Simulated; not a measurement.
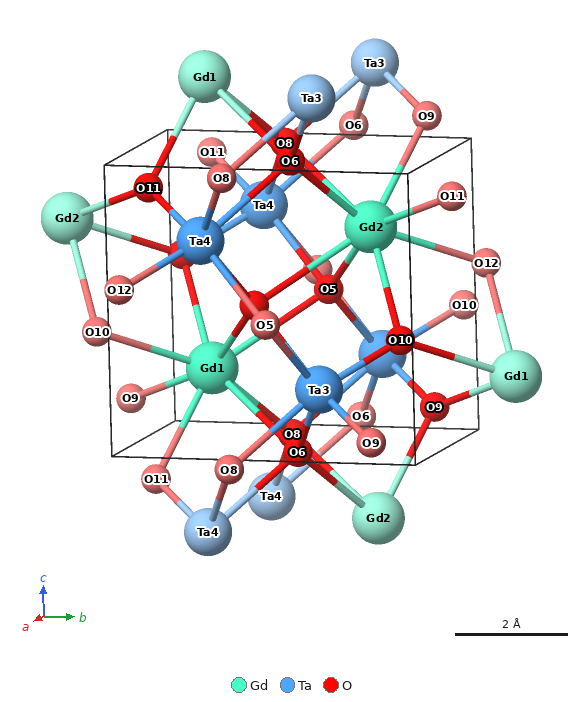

The input geometry (ball-and-stick view of the cell of the calculation, seen slightly off an axis; neighbours outside the cell are drawn fainter; atoms are numbered from 1 in the order of the input).

**Band-structure calculation of GdTaO$_{4}$ (part 1 of 2)**

GdTaO$_{4}$ (12 atoms in the cell), computed with DFT PBE, scalar-relativistic, plane waves, PAW, spin-polarised.

The structure derives from an entry of the Crystallography Open Database. Figures and captions count atoms from 1; the log counts them from 0 in places.

### Output
```
Warning: checkpoint.read: spin seed differs: saved ec480b8ae74c…, current 52715f99d988…; the loaded state replaces the seed-built initial guess (but the starting_ns of a DFT+U solve that opens without the state's occupation matrices), so the run may converge into the producing seed's basin, or, where the symmetry group that follows from this deck's starting moments and starting_ns does not hold the saved magnetisation, lose that magnetisation at its first build. Where atoms have moved since the state was saved, this difference can also decide whether moments are moved with them. A self-consistent run of this deck without the state starts from its starting moments and, under a DFT+U term, its starting_ns
Gd: projections on atomic orbitals take those of the free atom [Kr 4d10] 4f7 5s2 5p6 5d1 6s2, of charge +0.00 (hamiltonian.pseudopotentials.projection_atoms); the dataset's partial waves leave at most 2.5e-4 of an orbital's norm unspanned inside its sphere
scf.n_extra_bands = 45 over 55 filled bands (N_el = 110.0): the run solves 100 bands
Engine: dft, aarch64-unknown-linux-gnu
Pseudopotentials: kind: paw
Pseudopotential: Gd, paw, valence charge 18, recommended cutoff 420 eV (normal), Gd.paw
Pseudopotential: Ta, paw, valence charge 13, recommended cutoff 420 eV (normal), Ta.paw
Pseudopotential: O, paw, valence charge 6, recommended cutoff 420 eV (normal), O.paw
Functional definition: PBE
  parameter kappa = 0.804
  parameter beta = 0.06672455060314922
  exchange = pbe_x(kappa = kappa, mu = beta*pi^2/3)
  correlation = pbe_c(beta = beta)
Crystal: 12 atoms, lattice volume = 155.264 Å³
Basis set: ecut = 420 eV, 3019 PW (Γ), exchange–correlation on 72×80×72 points (8 copies of the dense FFT grid, shifted against one another)
Bands: 100, of which v1, the nominal top of the filled ones, is band 55 counted from 1 (54 counted from 0)
Symmetry: 4 space group operations
Space group: P2/c (ITA 13), of the structure as read, at distance tolerance 5.4e-5 Å
Magnetic group: BNS 13.65 (UNI 72), of the structure as read, at distance tolerance 5.4e-5 Å
k-points: 80 of 216
Non-local potential: Gd, projectors of the file, l = 0: 3, l = 1: 2, l = 2: 2, l = 3: 3
Non-local potential: Ta, projectors of the file, l = 0: 3, l = 1: 2, l = 2: 2, l = 3: 1
Non-local potential: O, projectors of the file, l = 0: 2, l = 1: 2, l = 2: 1
PAW form: soft (Blöchl's): semilocal exchange-correlation on the pseudo side does not see the compensation charge
PAW one-centre angular grid: Gd, 590 points (default); XC on 64 Gauss nodes
PAW one-centre angular grid: Ta, 590 points (default); XC on 64 Gauss nodes
PAW one-centre angular grid: O, 110 points (default); XC on 64 Gauss nodes
Initial density: read from a saved state, or passed on in memory by an earlier SCF of this step, an earlier step, the calling program or the single point that the run made first
Stability of the state it starts from, as read at its close in the collinear treatment: not read negative (Ritz values of 1 − χ₀K, real part plus size of imaginary part, from 1.0 to 1.7, by its mixing steps under the symmetry group of the SCF that read it); its run was given moments
Starting moments: Σ|m| = 15 μB on 2 of 12 sites; this step starts from the density that it was given
Initial wavefunctions: pseudopotential atomic-orbital guess
Functional: x = pbe(κ = 0.804, μ = 0.2195149727645171), c = pbe(β = 0.06672455060314922)
iter 1 solved again at ethr=7.58e-9 eV; its pass at ethr=3.10e-3 eV (dr2=8.34e-6 eV) is discarded
SCF iter   1: F=—  HF=-43087.384654 eV  |F-HF|=—  |Δ(HF+E_count)|=         —  Δρ=1.32e-7 (↑1.32e-7 ↓1.10e-7)  dr2=6.51e-11  dr2_m=8.91e-13  M=14.000 μB ∫|m|=14.015 μB  β_m=0.30  ethr=7.58e-9  ⟨swp⟩=3.7  Hψ=121185  notcnv=0
eigensolver tolerance schedule: the retry pair's looser diagonalisation over-reported the residual by 128141.19 of it (diagonalisation noise at 0.46 of the residual, at the tolerance the schedule requests for it); recorded, not acted on — ethr = c·dr2/N_el stays at c = 1.0e-1
preconditioner: auto → Resta (q_TF=auto, 2.576 Å⁻¹)  ε∞=3.9  [insulator: Δε(μ)=3.328 eV  Ē_g=16.535 eV  σ=0.050 eV  W_gap=1.00  n_scr=42 (ndim 8)  ℏωp=28.3 eV  f_vac=0.037  D(μ)=0.00/eV (n_scr^D=0)  ε∞_Penn≈3.9]
spin=Collinear: Resta preconditioning applied to the charge; magnetization (m = ρ↑ − ρ↓) channel mixes plain (no charge-response kernel on spin).
SCF iter   2: F=-43087.384654 eV  HF=-43087.384654 eV  |F-HF|=7.28e-12  |Δ(HF+E_count)|=   2.80e-8  Δρ=5.42e-8 (↑5.42e-8 ↓4.86e-8)  dr2=1.40e-11  dr2_m=1.45e-13  M=14.000 μB ∫|m|=14.015 μB  ethr=1.00e-12  ⟨swp⟩=10.6  Hψ=88589  notcnv=0
SCF 1 converged in 2 iterations: F = -43087.384654 eV  dr2 = 1.40e-11
  greatest PAW one-centre occupation: 0.999 electrons in one spin orbital (limit 2), on the Ta atom at site 3 (counted from 0), in its partial waves of l = 0
NSCF: frozen V_eff on 101 k-points
NSCF: frozen V_eff on 205 k-points
SCF converged after 2 iterations
Magnetization: 14.0000 μB (62.0000 up, 48.0000 down)
Absolute magnetization: 14.0163 μB (∫|ρ↑−ρ↓|, with the PAW one-centre terms)
Spin contamination: 0.0132 ħ² per cell (⟨S²⟩ above its minimum at these occupations)
Per-site moments (μB) at R_I (Å): [(6.815123787832465, 0.9593184075743341), (6.815123787832463, 0.9593184075743338), (0.0022069166930381097, 0.7760884537313278), (0.0022069166930382164, 0.7760884537313277), (0.0027216882886884545, 0.8251393336556988), (0.0027216882886885365, 0.8251393336556988), (0.002721688288688537, 0.8251393336556988), (0.0027216882886886016, 0.825139333655699), (0.0027520865672113694, 0.7760884537313278), (0.0027520865672114696, 0.776088453731328), (0.0027520865672110107, 0.7760884537313277), (0.0027520865672115225, 0.7760884537313277)]
Free energy (F): -43087.384654 eV
Harris-Foulkes:  -43087.384654 eV  (|F-HF|=7.28e-12)
Internal energy: -43087.384654 eV  (E = F + TS)
E sigma→0 (E₀):  -43087.384654 eV
Fermi energy:    11.797054 eV
--- Per-component energies (eV) ---
  E_band       = -336.326376
  E_kinetic    = 2935.516846
  E_local      = -8015.068893  (includes V_loc(G=0)·N_el)
  E_nonlocal   = 989.740521
  E_hartree    = 3071.175406
  E_xc         = -1496.053088
  E_vxc        = -1669.865012  (∫ρ·V_xc dr)
  E_paw        = -30956.733250  (= ΣΔE_a)
  E_vpaw       = -719.020521  (= ΣTr[D̂ρ^β])
  E_aug_tail   = 0.019864  (compensation charges beyond the density's cutoff)
  E_ewald      = -9615.982060
  E_smearing   = -0.000000  (= −TS)
  E_closure    = -0.000000  (closes the sum)
  Σ components = -43087.384654   (vs F -43087.384654, Δ=0.00e0)
--- Forces (eV/Å), atoms counted from 1 ---
  atom   1  Gd     0.00000000     0.00093347     0.00000000
  atom   2  Gd    -0.00000000    -0.00093347    -0.00000000
  atom   3  Ta    -0.00000000    -0.00314361    -0.00000000
  atom   4  Ta     0.00000000     0.00314361     0.00000000
  atom   5  O     -0.00045734    -0.00033208     0.00002078
  atom   6  O      0.00045734    -0.00033208    -0.00002078
  atom   7  O      0.00045734     0.00033208    -0.00002078
  atom   8  O     -0.00045734     0.00033208     0.00002078
  atom   9  O      0.00069993     0.00093242    -0.00057796
  atom  10  O     -0.00069993     0.00093242     0.00057796
  atom  11  O     -0.00069993    -0.00093242     0.00057796
  atom  12  O      0.00069993    -0.00093242    -0.00057796
  max |Σ_I F_I| component: 2.17e-19 eV/Å
--- Stress (GPa, compression-positive) ---
        0.005139       0.000000       0.008187
        0.000000      -0.007066       0.000000
        0.008187       0.000000      -0.000913
  P = ⅓ Tr σ = -0.0009 GPa (-0.009 kbar)
--- Band table (eV; the first three rows and the last of 160) ---
  k-point 0 ↑: bands = ["-56.9629", "-56.9572", "-32.1764", "-32.1531", "-23.6575", "-23.6233", "-23.5742", "-23.5379", "-23.5090", "-23.4914", "-10.1134", "-10.0715", "-10.0448", "-9.6912", "-9.6128", "-9.5438", "-7.3126", "-6.2642", "-6.1554", "-6.0069", "-5.6976", "-5.4393", "-5.1971", "-5.1354", "5.3128", "5.4820", "5.7361", "5.8703", "6.0290", "6.1290", "7.2154", "7.3023", "7.3475", "7.5121", "7.6545", "7.8319", "7.8637", "8.0286", "8.0990", "8.1249", "8.1293", "8.1871", "8.2607", "8.2664", "8.2818", "8.3124", "8.3652", "8.4976", "8.5280", "8.5430", "8.6693", "8.6888", "8.8182", "8.8353", "8.8628", "9.1796", "9.5278", "9.6957", "9.8029", "10.0216", "10.1114", "10.1335", "14.5856", "14.6029", "14.8566", "15.1081", "15.2892", "15.5848", "15.6879", "16.4376", "16.8893", "16.9052", "17.2657", "17.6729", "17.7042", "17.7434", "18.5785", "18.5885", "18.9776", "19.5224", "19.7946", "20.2067", "20.5323", "22.3799", "22.4830", "22.4983", "22.9734", "24.3018", "24.3277", "24.8172", "24.8442", "24.9119", "25.0723", "25.4906", "25.8309", "26.2123", "26.6754", "26.7189", "27.2958", "27.6932"]
  k-point 1 ↑: bands = ["-56.9625", "-56.9576", "-32.1748", "-32.1546", "-23.6555", "-23.6260", "-23.5712", "-23.5396", "-23.5083", "-23.4927", "-10.1006", "-10.0647", "-10.0057", "-9.7274", "-9.6698", "-9.5733", "-7.1760", "-6.2085", "-6.1976", "-6.0340", "-5.6372", "-5.4192", "-5.2873", "-5.1932", "5.4230", "5.5801", "5.6276", "5.9226", "6.1403", "6.4042", "6.9960", "7.1168", "7.1546", "7.4872", "7.5676", "7.6936", "7.9928", "8.0434", "8.1365", "8.1375", "8.1595", "8.1960", "8.2700", "8.3008", "8.3399", "8.3498", "8.3638", "8.4482", "8.5031", "8.6115", "8.6720", "8.7551", "8.7672", "8.8582", "8.9323", "9.0728", "9.4662", "9.7184", "9.7357", "9.9723", "10.0687", "10.0879", "14.6144", "14.6790", "14.8521", "15.1149", "15.2356", "15.6573", "15.9012", "16.3988", "16.8793", "16.9632", "17.1802", "17.5595", "17.8293", "17.8791", "18.2646", "18.7060", "18.9869", "19.4530", "19.8462", "20.1773", "20.4642", "21.5358", "22.5733", "22.8799", "23.2269", "24.2793", "24.3067", "24.6231", "24.7209", "25.1489", "25.2511", "25.6235", "25.8842", "25.8993", "26.7400", "26.8997", "27.3546", "27.7001"]
```

Time and hardware: the run behind this (12 atoms in its input, 2 SCF iterations) needed 2.4 min of wall time on 4 threads of Arm Neoverse V2, with a peak memory of 3.4 GiB. Command: `dft run input.yaml --threads 4 --pin off --max-ram 8192MiB --backend cpu --events-out ev --progress --plain --runs-dir out`. The host was shared, so the time is rough. The program was a development build.
